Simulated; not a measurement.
**Geometry relaxation of Al$_{15}$SiP$_{16}$ (part 3 of 3)**

Continued. System: Al$_{15}$SiP$_{16}$ (defect cell, 32 atoms in the cell). Method: DFT PBE, scalar-relativistic, plane waves, PAW, spin-polarised; cutoff 420 eV, 3×3×3 k-mesh, Gaussian smearing of 0.01 eV, collinear spins. The structure derives from a Materials Project entry. It belongs to a series of runs on one base structure; here: Si on a Al site (a), charge +0, atoms relaxed at the host's cell.

### File populations.tsv, continued
```
22	P	1_3P	-	1.989604	1.989605
23	P	0_3S	-	0.676815	0.676085
23	P	1_3P	-	1.989604	1.989605
24	P	0_3S	-	0.676815	0.676085
24	P	1_3P	-	1.989604	1.989605
25	P	0_3S	-	0.691644	0.690482
25	P	1_3P	-	1.929265	1.928356
26	P	0_3S	-	0.676815	0.676085
26	P	1_3P	-	1.989604	1.989605
27	P	0_3S	-	0.691644	0.690482
27	P	1_3P	-	1.929265	1.928356
28	P	0_3S	-	0.676815	0.676085
28	P	1_3P	-	1.989604	1.989605
29	P	0_3S	-	0.676815	0.676085
29	P	1_3P	-	1.989604	1.989605
30	P	0_3S	-	0.676815	0.676085
30	P	1_3P	-	1.989604	1.989605
31	P	0_3S	-	0.691644	0.690482
31	P	1_3P	-	1.929265	1.928356
```

### Trajectory as extended XYZ (Å, eV, eV/Å), 4 frames, from step=1 to step=4
```
32
Lattice="-5.5073 5.5073 -5.5073 5.5073 -5.5073 -5.5073 -5.5073 -5.5073 5.5073" Properties=species:S:1:pos:R:3:forces:R:3 step=1 energy=-20807.44563
Si   -2.7537    0.0000   -2.7537    0.0000   0.0000   0.0000
Al   -2.7537   -2.7537    0.0000   -0.1709  -0.0900   0.0900
Al   -2.7537   -5.5073    2.7537    0.0000   0.0000   0.0000
Al   -5.5073    2.7537   -2.7537   -0.0900   0.0900  -0.1709
Al   -2.7537    2.7537   -5.5073   -0.1709   0.0900  -0.0900
Al   -5.5073    0.0000    0.0000   -0.0900  -0.1709   0.0900
Al   -5.5073   -2.7537    2.7537    0.0900   0.0900   0.1709
Al    2.7537   -5.5073   -2.7537    0.0000   0.0000   0.0000
Al   -5.5073   -5.5073   -5.5073    0.0900   0.1709   0.0900
Al   -2.7537   -2.7537   -5.5073    0.1709  -0.0900  -0.0900
Al   -2.7537   -5.5073   -2.7537    0.0000   0.0000   0.0000
Al    0.0000   -2.7537   -2.7537    0.0900  -0.0900  -0.1709
Al    2.7537   -2.7537   -5.5073    0.1709   0.0900   0.0900
Al    0.0000   -5.5073    0.0000   -0.0900   0.1709  -0.0900
Al   -5.5073   -2.7537   -2.7537   -0.0900  -0.0900   0.1709
Al    0.0000    0.0000   -5.5073    0.0900  -0.1709  -0.0900
P    -4.1305    1.3768   -1.3768    0.3812  -0.3812  -0.3812
P    -4.1305   -1.3768    1.3768   -0.0328  -0.0328  -0.0595
P    -4.1305   -4.1305    4.1305   -0.0595   0.0328   0.0328
P    -1.3768   -1.3768   -6.8842    0.0328  -0.0328   0.0595
P    -4.1305    4.1305   -4.1305   -0.0328  -0.0595  -0.0328
P    -1.3768   -4.1305   -4.1305    0.0328   0.0595  -0.0328
P    -1.3768   -6.8842   -1.3768    0.0328  -0.0595   0.0328
P     1.3768   -4.1305   -1.3768   -0.0328   0.0328   0.0595
P     4.1305   -4.1305   -4.1305    0.0328   0.0328  -0.0595
P    -4.1305   -1.3768   -4.1305    0.3812   0.3812   0.3812
P    -4.1305   -4.1305   -1.3768   -0.0328   0.0595   0.0328
P    -1.3768   -1.3768   -1.3768   -0.3812   0.3812  -0.3812
P     1.3768   -1.3768   -4.1305   -0.0595  -0.0328  -0.0328
P    -1.3768   -4.1305    1.3768    0.0595   0.0328  -0.0328
P    -6.8842   -1.3768   -1.3768    0.0595  -0.0328   0.0328
P    -1.3768    1.3768   -4.1305   -0.3812  -0.3812   0.3812
32
Lattice="-5.5073 5.5073 -5.5073 5.5073 -5.5073 -5.5073 -5.5073 -5.5073 5.5073" Properties=species:S:1:pos:R:3:forces:R:3 step=2 energy=-20807.54760
Si   -2.7537    0.0000   -2.7537    0.0000   0.0000   0.0000
Al   -2.7703   -2.7494   -0.0043   -0.0776  -0.0415   0.0415
Al   -2.7537   -5.5073    2.7537    0.0000   0.0000   0.0000
Al   -5.5030    2.7494   -2.7703   -0.0415   0.0415  -0.0776
Al   -2.7703    2.7494   -5.5030   -0.0776   0.0415  -0.0415
Al   -5.5030   -0.0166   -0.0043   -0.0415  -0.0776   0.0415
Al   -5.5116   -2.7580    2.7703    0.0415   0.0415   0.0776
Al    2.7537   -5.5073   -2.7537    0.0000   0.0000   0.0000
Al   -5.5116   -5.4907   -5.5116    0.0415   0.0776   0.0415
Al   -2.7371   -2.7494   -5.5030    0.0776  -0.0415  -0.0415
Al   -2.7537   -5.5073   -2.7537    0.0000   0.0000   0.0000
Al   -0.0043   -2.7494   -2.7703    0.0415  -0.0415  -0.0776
Al    2.7703   -2.7580   -5.5116    0.0776   0.0415   0.0415
Al    0.0043   -5.4907    0.0043   -0.0415   0.0776  -0.0415
Al   -5.5030   -2.7494   -2.7371   -0.0415  -0.0415   0.0776
Al   -0.0043   -0.0166   -5.5030    0.0415  -0.0776  -0.0415
P    -4.1058    1.3521   -1.4015    0.1844  -0.1844  -0.1844
P    -4.1384   -1.3847    1.3845   -0.0085  -0.0085  -0.0508
P    -4.1228   -4.1226    4.1384   -0.0508   0.0085   0.0085
P    -1.3689   -1.3847   -6.8918    0.0085  -0.0085   0.0508
P    -4.1384    4.1382   -4.1384   -0.0085  -0.0508  -0.0085
P    -1.3689   -4.1382   -4.1384    0.0085   0.0508  -0.0085
P    -1.3689   -6.8765   -1.3689    0.0085  -0.0508   0.0085
P     1.3689   -4.1226   -1.3845   -0.0085   0.0085   0.0508
P     4.1384   -4.1226   -4.1228    0.0085   0.0085  -0.0508
P    -4.1058   -1.3521   -4.1058    0.1844   0.1844   0.1844
P    -4.1384   -4.1382   -1.3689   -0.0085   0.0508   0.0085
P    -1.4015   -1.3521   -1.4015   -0.1844   0.1844  -0.1844
P     1.3845   -1.3847   -4.1384   -0.0508  -0.0085  -0.0085
P    -1.3845   -4.1226    1.3689    0.0508   0.0085  -0.0085
P    -6.8918   -1.3847   -1.3689    0.0508  -0.0085   0.0085
P    -1.4015    1.3521   -4.1058   -0.1844  -0.1844   0.1844
32
Lattice="-5.5073 5.5073 -5.5073 5.5073 -5.5073 -5.5073 -5.5073 -5.5073 5.5073" Properties=species:S:1:pos:R:3:forces:R:3 step=3 energy=-20807.57262
Si   -2.7537    0.0000   -2.7537    0.0000   0.0000   0.0000
Al   -2.7777   -2.7474   -0.0062    0.0045  -0.0017   0.0017
Al   -2.7537   -5.5073    2.7537    0.0000   0.0000   0.0000
Al   -5.5011    2.7474   -2.7777   -0.0017   0.0017   0.0045
Al   -2.7777    2.7474   -5.5011    0.0045   0.0017  -0.0017
Al   -5.5011   -0.0241   -0.0062   -0.0017   0.0045   0.0017
Al   -5.5136   -2.7599    2.7777    0.0017   0.0017  -0.0045
Al    2.7537   -5.5073   -2.7537    0.0000   0.0000   0.0000
Al   -5.5136   -5.4833   -5.5136    0.0017  -0.0045   0.0017
Al   -2.7296   -2.7474   -5.5011   -0.0045  -0.0017  -0.0017
Al   -2.7537   -5.5073   -2.7537    0.0000   0.0000   0.0000
Al   -0.0062   -2.7474   -2.7777    0.0017  -0.0017   0.0045
Al    2.7777   -2.7599   -5.5136   -0.0045   0.0017   0.0017
Al    0.0062   -5.4833    0.0062   -0.0017  -0.0045  -0.0017
Al   -5.5011   -2.7474   -2.7296   -0.0017  -0.0017  -0.0045
Al   -0.0062   -0.0241   -5.5011    0.0017   0.0045  -0.0017
P    -4.0835    1.3298   -1.4239   -0.0246   0.0246   0.0246
P    -4.1417   -1.3880    1.3826   -0.0003  -0.0003   0.0260
P    -4.1247   -4.1193    4.1417    0.0260   0.0003   0.0003
P    -1.3656   -1.3880   -6.8899    0.0003  -0.0003  -0.0260
P    -4.1417    4.1363   -4.1417   -0.0003   0.0260  -0.0003
P    -1.3656   -4.1363   -4.1417    0.0003  -0.0260  -0.0003
P    -1.3656   -6.8784   -1.3656    0.0003   0.0260   0.0003
P     1.3656   -4.1193   -1.3826   -0.0003   0.0003  -0.0260
P     4.1417   -4.1193   -4.1247    0.0003   0.0003   0.0260
P    -4.0835   -1.3298   -4.0835   -0.0246  -0.0246  -0.0246
P    -4.1417   -4.1363   -1.3656   -0.0003  -0.0260   0.0003
P    -1.4239   -1.3298   -1.4239    0.0246  -0.0246   0.0246
P     1.3826   -1.3880   -4.1417    0.0260  -0.0003  -0.0003
P    -1.3826   -4.1193    1.3656   -0.0260   0.0003  -0.0003
P    -6.8899   -1.3880   -1.3656   -0.0260  -0.0003   0.0003
P    -1.4239    1.3298   -4.0835    0.0246   0.0246  -0.0246
32
Lattice="-5.5073 5.5073 -5.5073 5.5073 -5.5073 -5.5073 -5.5073 -5.5073 5.5073" Properties=species:S:1:pos:R:3:forces:R:3 step=4 energy=-20807.57332
Si   -2.7537    0.0000   -2.7537    0.0000   0.0000   0.0000
Al   -2.7797   -2.7480   -0.0057   -0.0017   0.0023  -0.0023
Al   -2.7537   -5.5073    2.7537    0.0000   0.0000   0.0000
Al   -5.5016    2.7480   -2.7797    0.0023  -0.0023  -0.0017
Al   -2.7797    2.7480   -5.5016   -0.0017  -0.0023   0.0023
Al   -5.5016   -0.0261   -0.0057    0.0023  -0.0017  -0.0023
Al   -5.5130   -2.7594    2.7797   -0.0023  -0.0023   0.0017
Al    2.7537   -5.5073   -2.7537    0.0000   0.0000   0.0000
Al   -5.5130   -5.4813   -5.5130   -0.0023   0.0017  -0.0023
Al   -2.7276   -2.7480   -5.5016    0.0017   0.0023   0.0023
Al   -2.7537   -5.5073   -2.7537    0.0000   0.0000   0.0000
Al   -0.0057   -2.7480   -2.7797   -0.0023   0.0023  -0.0017
Al    2.7797   -2.7594   -5.5130    0.0017  -0.0023  -0.0023
Al    0.0057   -5.4813    0.0057    0.0023   0.0017   0.0023
Al   -5.5016   -2.7480   -2.7276    0.0023   0.0023   0.0017
Al   -0.0057   -0.0261   -5.5016   -0.0023  -0.0017   0.0023
P    -4.0862    1.3325   -1.4211    0.0028  -0.0028  -0.0028
P    -4.1421   -1.3884    1.3860    0.0021   0.0021  -0.0069
P    -4.1214   -4.1189    4.1421   -0.0069  -0.0021  -0.0021
P    -1.3653   -1.3884   -6.8933   -0.0021   0.0021   0.0069
P    -4.1421    4.1397   -4.1421    0.0021  -0.0069   0.0021
P    -1.3653   -4.1397   -4.1421   -0.0021   0.0069   0.0021
P    -1.3653   -6.8750   -1.3653   -0.0021  -0.0069  -0.0021
P     1.3653   -4.1189   -1.3860    0.0021  -0.0021   0.0069
P     4.1421   -4.1189   -4.1214   -0.0021  -0.0021  -0.0069
P    -4.0862   -1.3325   -4.0862    0.0028   0.0028   0.0028
P    -4.1421   -4.1397   -1.3653    0.0021   0.0069  -0.0021
P    -1.4211   -1.3325   -1.4211   -0.0028   0.0028  -0.0028
P     1.3860   -1.3884   -4.1421   -0.0069   0.0021   0.0021
P    -1.3860   -4.1189    1.3653    0.0069  -0.0021   0.0021
P    -6.8933   -1.3884   -1.3653    0.0069   0.0021  -0.0021
P    -1.4211    1.3325   -4.0862   -0.0028  -0.0028   0.0028
```

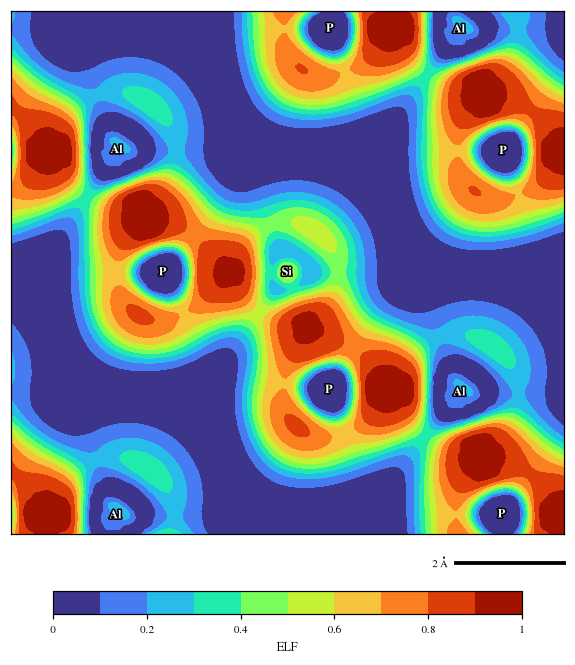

**Figure 1.** Electron localisation function on the (010) plane of the calculation cell. The section cuts through Si, Al and P sites. Al–P (2.39 Å): the ELF peaks at about 0.95 between the atoms, which marks a covalent bond. The fields are those of the smooth PAW valence density.

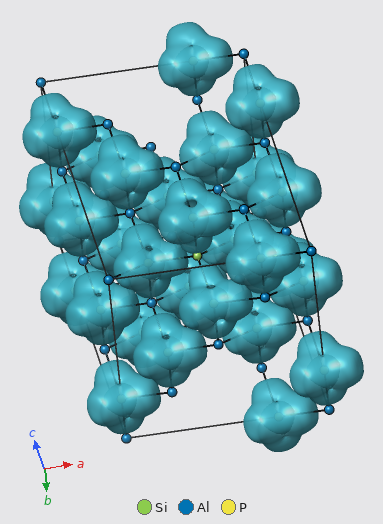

**Figure 2.** Isosurface of the ELF at 0.7 (cyan), seen at an oblique angle. Core shells and regions of very low density are left out. Sticks mark near contacts. The outline is the calculation cell. Values along some short contacts: Al–P (2.38 Å): the ELF peaks at about 0.95 between the atoms, which marks a shared electron pair.

### Results in brief

| quantity | value |
| --- | --- |
| outcome | converged |
| electrons treated | 129 |
| free energy | −20807.5733 eV |
| Fermi energy | 6.833 eV |
| gap on the k-point mesh | none (metallic) |
| net moment of the cell | 0.09 μB |
| integrated absolute moment | 0.09 μB |
| final volume | 668.17 Å³ |
| largest force (length of the vector) at the end | 0.007 eV/Å |
| hardware | 4 threads of Arm Neoverse V1, 24 GiB of memory available, shared host |
| wall time | 1.8 min (CPU time 7 min) |
| peak memory | 1.7 GiB |

### Remarks

Warnings of the run: starting moments were lost or changed.
